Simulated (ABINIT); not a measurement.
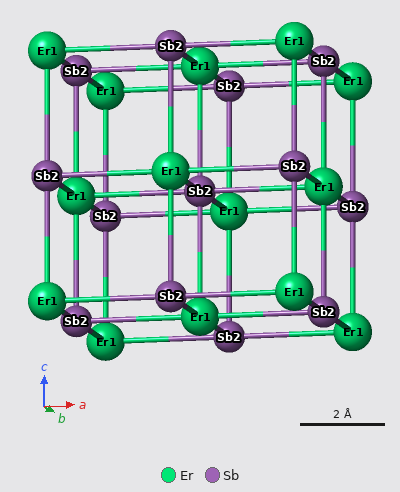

Figure 1. The structure (ball-and-stick view of the cell 4 times as large as that of the calculation, set on its symmetry axes, seen at an oblique angle; atoms are numbered from 1 in the order of the input). An atom can appear more than once, as a periodic image. Near neighbours in the periodic cell (some may lie outside the picture): Er has 6 Sb at 3.05 Å; Sb has 6 Er at 3.05 Å.

## Run report: ErSb, optical-spectrum calculation (part 1 of 2)

System: ErSb (Fm-3m, 2 atoms in the cell).
Method: Kohn-Sham DFT of a periodic cell, LDA, HGH LDA semicore, spin-polarised (ABINIT 10.8.3).

The structure derives from an entry of the Crystallography Open Database.

### The input
```
# Datasets
ndtset 3

# Pseudopotentials
pp_dirpath "./"
pseudos "Er_sc.hgh, Sb.hgh"

# Structure
acell 8.1590701885 8.1590701885 8.1590701885
rprim
     0.0000000000     0.7071067812     0.7071067812
     0.7071067812     0.0000000000     0.7071067812
     0.7071067812     0.7071067812     0.0000000000
ntypat 2
znucl 68 51
natom 2
typat 1 2
xred
            0.0            0.0            0.0
            1/2            1/2            1/2

# Plane-wave basis
ecut 1904.797037 eV

# k points
ngkpt 6 6 6
nshiftk 4
shiftk
     0.5000000000     0.5000000000     0.5000000000
     0.5000000000     0.0000000000     0.0000000000
     0.0000000000     0.5000000000     0.0000000000
     0.0000000000     0.0000000000     0.5000000000
istwfk *1

# Exchange and correlation
ixc 7

# Bands and occupations
occopt 3
tsmear 0.05 eV

# Spin
nsppol 2
spinat
     0.0000000000     0.0000000000     3.0000000000
     0.0000000000     0.0000000000     0.0000000000

# SCF cycle
nstep 80

# Output
iomode 3
prteig 0
prtebands 0

# Dataset 1: ground state
nband1 22
tolvrs1 1.0e-12
prtden1 1
prtwf1 0
kptopt1 1

# Dataset 2: empty bands at fixed density
iscf2 -3
getden2 1
nband2 24
nbdbuf2 4
tolwfr2 1.0e-12
nstep2 120
prtden2 0
kptopt2 1

# Dataset 3: wave functions and velocity matrix elements in the full zone
optdriver3 8
wfk_task3 "wfk_optics_fullbz"
getwfk3 2
nband3 20
kptopt3 1
prtevk3 1
inclvkb3 2
```

### File optic.abi
```
&FILES
 ddkfile_1 = 'runo_DS3_1_EVK.nc',
 ddkfile_2 = 'runo_DS3_2_EVK.nc',
 ddkfile_3 = 'runo_DS3_3_EVK.nc',
 wfkfile = 'runo_DS3_WFK.nc'
/
&PARAMETERS
 broadening = 0.005512,
 domega = 0.002,
 maxomega = 0.8,
 scissor = 0.000000,
 tolerance = 0.002
/
&COMPUTATIONS
 num_lin_comp = 1,
 lin_comp = 11,
 num_nonlin_comp = 0
/
```

Run on 1 thread of AMD EPYC (Zen 5), 16 GiB of memory available, shared host.

Launched with:
```bash
abinit run.abi > log 2>&1
optic optic.abi > optic.log 2>&1
```

### The program's output
```
.Version 10.8.3 of ABINIT
 DATASET    1 : space group Fm -3 m (#225); Bravais cF (face-center cubic)
================================================================================
 Values of the parameters that define the memory need for DATASET  1.
     intxc =       0    ionmov =       0      iscf =       7    lmnmax =       6
     lnmax =       6     mgfft =      64  mpssoang =       4    mqgrid =    3001
     natom =       2  nloc_mem =       1    nspden =       2   nspinor =       1
    nsppol =       2      nsym =      48    n1xccc =       0    ntypat =       2
    occopt =       3   xclevel =       1
       mpw =       10804          nfft =      262144          nkpt =          28
================================================================================
================================================================================

 DATASET    2 : space group Fm -3 m (#225); Bravais cF (face-center cubic)
================================================================================
 Values of the parameters that define the memory need for DATASET  2.
     intxc =       0    ionmov =       0      iscf =      -3    lmnmax =       6
     lnmax =       6     mgfft =      64  mpssoang =       4    mqgrid =    3001
     natom =       2  nloc_mem =       1    nspden =       2   nspinor =       1
    nsppol =       2      nsym =      48    n1xccc =       0    ntypat =       2
    occopt =       3   xclevel =       1
       mpw =       10804          nfft =      262144          nkpt =          28
================================================================================
================================================================================

 DATASET    3 : space group Fm -3 m (#225); Bravais cF (face-center cubic)
================================================================================
 Values of the parameters that define the memory need for DATASET  3.
     intxc =       0    ionmov =       0      iscf =       7    lmnmax =       6
     lnmax =       6     mgfft =      64  mpssoang =       4    mqgrid =    3001
     natom =       2  nloc_mem =       1    nspden =       2   nspinor =       1
    nsppol =       2      nsym =      48    n1xccc =       0    ntypat =       2
    occopt =       3   xclevel =       1
       mpw =       10804          nfft =      262144          nkpt =          28
================================================================================
================================================================================

--------------------------------------------------------------------------------
------------- Echo of variables that govern the present computation ------------
--------------------------------------------------------------------------------
 -outvars: echo values of preprocessed input variables --------
            acell      8.1590701885E+00  8.1590701885E+00  8.1590701885E+00 Bohr
              amu      1.67260000E+02  1.21753000E+02
             ecut      7.00000000E+01 Hartree
           getden1          0
           getden2          1
           getden3          0
           getwfk1          0
           getwfk2          0
           getwfk3          2
             iscf1          7
             iscf2         -3
             iscf3          7
              ixc           7
           jdtset        1    2    3
         kptrlatt        6   -6    6     -6    6    6     -6   -6    6
          kptrlen      6.92320063E+01
            natom           2
            nband1         22
            nband2         24
            nband3         20
           nbdbuf1          0
           nbdbuf2          4
           nbdbuf3          0
           ndtset           3
            ngfft          64      64      64
             nkpt          28
           nspden           2
           nsppol           2
            nstep1         80
            nstep2        120
            nstep3         80
             nsym          48
           ntypat           2
           occopt           3
        optdriver1          0
        optdriver2          0
        optdriver3          8
           prtden1          1
           prtden2          0
           prtden3          1
        prtebands           0
           prteig           0
           prtevk1          0
           prtevk2          0
           prtevk3          1
            prtwf1          0
            prtwf2          1
            prtwf3          1
            rprim      0.0000000000E+00  7.0710678120E-01  7.0710678120E-01
                       7.0710678120E-01  0.0000000000E+00  7.0710678120E-01
                       7.0710678120E-01  7.0710678120E-01  0.0000000000E+00
           shiftk      5.00000000E-01  5.00000000E-01  5.00000000E-01
          spgroup         225
           spinat      0.0000000000E+00  0.0000000000E+00  3.0000000000E+00
                       0.0000000000E+00  0.0000000000E+00  0.0000000000E+00
           tolvrs1     1.00000000E-12
           tolvrs2     0.00000000E+00
           tolvrs3     0.00000000E+00
           tolwfr1     0.00000000E+00
           tolwfr2     1.00000000E-12
           tolwfr3     0.00000000E+00
           tsmear      1.83746611E-03 Hartree
            typat      1  2
         wfk_task1          0
         wfk_task2          0
         wfk_task3          7
           xangst      0.0000000000E+00  0.0000000000E+00  0.0000000000E+00
                       3.0529999980E+00  3.0529999980E+00  3.0529999980E+00
            xcart      0.0000000000E+00  0.0000000000E+00  0.0000000000E+00
                       5.7693338586E+00  5.7693338586E+00  5.7693338586E+00
             xred      0.0000000000E+00  0.0000000000E+00  0.0000000000E+00
                       5.0000000000E-01  5.0000000000E-01  5.0000000000E-01
            znucl       68.00000   51.00000

================================================================================

 chkinp: Checking input parameters for consistency, jdtset=   1.

 chkinp: Checking input parameters for consistency, jdtset=   2.

 chkinp: Checking input parameters for consistency, jdtset=   3.

================================================================================
== DATASET  1 ==================================================================

--- !DatasetInfo
iteration_state: {dtset: 1, }
dimensions: {natom: 2, nkpt: 28, mband: 22, nsppol: 2, nspinor: 1, nspden: 2, mpw: 10804, }
cutoff_energies: {ecut:  70.0, pawecutdg:  -1.0, }
electrons: {nelect:   2.70000000E+01, charge:   0.00000000E+00, occopt:   3.00000000E+00, tsmear:   1.83746611E-03, }
meta: {optdriver: 0, ionmov: 0, optcell: 0, iscf: 7, paral_kgb: 0, }
...

 Exchange-correlation functional for the present dataset will be:
  LDA: Perdew-Wang 92 LSD fit to Ceperley-Alder data - ixc=7
  J.P.Perdew and Y.Wang, PRB 45, 13244 (1992)

 Real(R)+Recip(G) space primitive vectors, cartesian coordinates (Bohr,Bohr^-1):
 R(1)=  0.0000000  5.7693339  5.7693339  G(1)= -0.0866651  0.0866651  0.0866651
 R(2)=  5.7693339  0.0000000  5.7693339  G(2)=  0.0866651 -0.0866651  0.0866651
 R(3)=  5.7693339  5.7693339  0.0000000  G(3)=  0.0866651  0.0866651 -0.0866651
 Unit cell volume ucvol=  3.8406701E+02 bohr^3
 Angles (23,13,12)=  6.00000000E+01  6.00000000E+01  6.00000000E+01 degrees

 getcut: wavevector=  0.0000  0.0000  0.0000  ngfft=  64  64  64
         ecut(hartree)=     70.000   => boxcut(ratio)=   2.08269

--- Pseudopotential description ------------------------------------------------
- pspini: atom type   1  psp file is ./Er_sc.hgh
  68.00000  22.00000     10605                znucl, zion, pspdat
    3    1    3    0      2001   0.00000      pspcod,pspxc,lmax,lloc,mmax,r2well

 pspatm : COMMENT -
  the projectors are not normalized,
  so that the KB energies are not consistent with
  definition in PRB44, 8503 (1991).
  However, this does not influence the results obtained hereafter.

- pspini: atom type   2  psp file is ./Sb.hgh
  51.00000   5.00000     10605                znucl, zion, pspdat
    3    1    2    0      2001   0.00000      pspcod,pspxc,lmax,lloc,mmax,r2well

 pspatm : COMMENT -
  the projectors are not normalized,
  so that the KB energies are not consistent with
  definition in PRB44, 8503 (1991).
  However, this does not influence the results obtained hereafter.

   2.53879669E+03                                ecore*ucvol(ha*bohr**3)
--------------------------------------------------------------------------------

================================================================================

--- !BeginCycle
iteration_state: {dtset: 1, }
solver: {iscf: 7, nstep: 80, nline: 4, wfoptalg: 0, }
tolerances: {tolvrs: 1.00E-12, }
...

     iter   Etot(hartree)      deltaE(h)  residm     vres2   difmagsph maxmagsph
 ETOT  1  -150.58559339810    -1.506E+02 1.199E+01 1.221E+06 3.836E-01 3.836E-01
 ETOT  2  -130.74482080289     1.984E+01 3.329E-01 1.615E+06 3.057E-01 7.797E-02
 ETOT  3  -172.42634406209    -4.168E+01 2.753E+00 3.596E+04 3.194E-02 1.099E-01
 ETOT  4  -180.89088419275    -8.465E+00 3.208E+00 1.741E+05 1.559E-02 1.184E-01
 ETOT  5  -182.04563120862    -1.155E+00 1.128E+00 1.548E+05 7.650E-02 1.949E-01
 ETOT  6  -177.40317033886     4.642E+00 1.876E+00 2.923E+05 4.913E-02 2.440E-01
 ETOT  7  -179.11560620902    -1.712E+00 1.628E-01 2.360E+05 1.483E-01 9.567E-02
 ETOT  8  -179.62871740544    -5.131E-01 3.524E-02 2.192E+05 1.262E-01 3.048E-02
 ETOT  9  -180.88904944934    -1.260E+00 1.516E-02 1.810E+05 1.811E-01 2.116E-01
 ETOT 10  -187.37248622571    -6.483E+00 2.042E-02 5.008E+03 1.024E+00 1.236E+00
 ETOT 11  -185.77240597440     1.600E+00 5.468E-03 4.278E+04 8.604E-01 3.757E-01
 ETOT 12  -187.58663216458    -1.814E+00 1.538E-03 2.460E+02 2.104E+00 2.480E+00
 ETOT 13  -187.11527521120     4.714E-01 4.371E-03 1.017E+04 7.359E-01 3.216E+00
 ETOT 14  -187.56717252908    -4.519E-01 1.688E-03 7.330E+02 4.129E-01 2.803E+00
 ETOT 15  -184.57524792209     2.992E+00 8.711E-03 6.862E+04 2.664E+00 1.384E-01
 ETOT 16  -187.63722179032    -3.062E+00 4.269E-03 7.029E+02 2.897E+00 3.035E+00
 ETOT 17  -187.62394638244     1.328E-02 5.319E-04 1.221E+03 7.042E-02 3.106E+00
 ETOT 18  -187.08833126535     5.356E-01 2.152E-03 1.453E+04 8.011E-01 3.907E+00
 ETOT 19  -187.31633363885    -2.280E-01 3.857E-04 8.761E+03 1.941E-01 3.713E+00
 ETOT 20  -187.43059072848    -1.143E-01 1.519E-04 6.007E+03 1.366E-01 3.576E+00
 ETOT 21  -187.49549333483    -6.490E-02 6.821E-05 4.204E+03 8.898E-02 3.487E+00
 ETOT 22  -187.49035191766     5.141E-03 2.256E-05 4.319E+03 1.332E-02 3.500E+00
 ETOT 23  -187.59957307503    -1.092E-01 1.204E-04 1.454E+03 2.529E-01 3.248E+00
 ETOT 24  -187.63979260078    -4.022E-02 6.978E-04 3.696E+02 1.318E-01 3.116E+00
 ETOT 25  -187.63283569326     6.957E-03 7.047E-05 5.297E+02 2.243E-02 3.138E+00
 ETOT 26  -187.65438568611    -2.155E-02 7.996E-04 1.896E+01 7.755E-02 3.061E+00
 ETOT 27  -187.65505933541    -6.736E-04 1.347E-04 3.384E+00 3.757E-03 3.057E+00
 ETOT 28  -187.65518937993    -1.300E-04 1.360E-04 4.473E-02 3.276E-03 3.054E+00
 ETOT 29  -187.65519332260    -3.943E-06 3.346E-05 1.125E-03 1.123E-04 3.054E+00
 ETOT 30  -187.65519370614    -3.835E-07 2.877E-05 3.778E-04 3.709E-04 3.053E+00
 ETOT 31  -187.65519378340    -7.725E-08 1.013E-05 8.044E-06 3.713E-05 3.053E+00
 ETOT 32  -187.65519379089    -7.498E-09 8.145E-06 2.369E-05 1.658E-05 3.053E+00
 ETOT 33  -187.65519379366    -2.764E-09 5.584E-06 1.035E-05 1.665E-05 3.053E+00
 ETOT 34  -187.65519379446    -8.027E-10 2.417E-06 3.677E-09 9.574E-06 3.053E+00
 ETOT 35  -187.65519379454    -8.367E-11 3.115E-06 9.432E-09 7.527E-07 3.053E+00
 ETOT 36  -187.65519379454     3.553E-12 9.654E-07 2.722E-09 5.240E-07 3.053E+00
 ETOT 37  -187.65519379454    -3.439E-12 1.753E-06 1.221E-08 2.601E-07 3.053E+00
 ETOT 38  -187.65519379455    -3.212E-12 9.421E-07 5.825E-10 3.368E-07 3.053E+00
 ETOT 39  -187.65519379454     1.000E-11 1.173E-06 1.013E-10 7.170E-08 3.053E+00
 ETOT 40  -187.65519379456    -2.333E-11 9.262E-07 1.522E-11 3.931E-08 3.053E+00
 ETOT 41  -187.65519379453     2.663E-11 1.156E-06 6.281E-12 1.202E-08 3.053E+00
 ETOT 42  -187.65519379456    -2.728E-11 9.142E-07 1.558E-13 1.156E-08 3.053E+00

 At SCF step   42       vres2   =  1.56E-13 < tolvrs=  1.00E-12 =>converged.

 Cartesian components of stress tensor (hartree/bohr^3)
  sigma(1 1)=  2.11072633E-02  sigma(3 2)=  0.00000000E+00
  sigma(2 2)=  2.11072633E-02  sigma(3 1)=  0.00000000E+00
  sigma(3 3)=  2.11072633E-02  sigma(2 1)=  0.00000000E+00
```
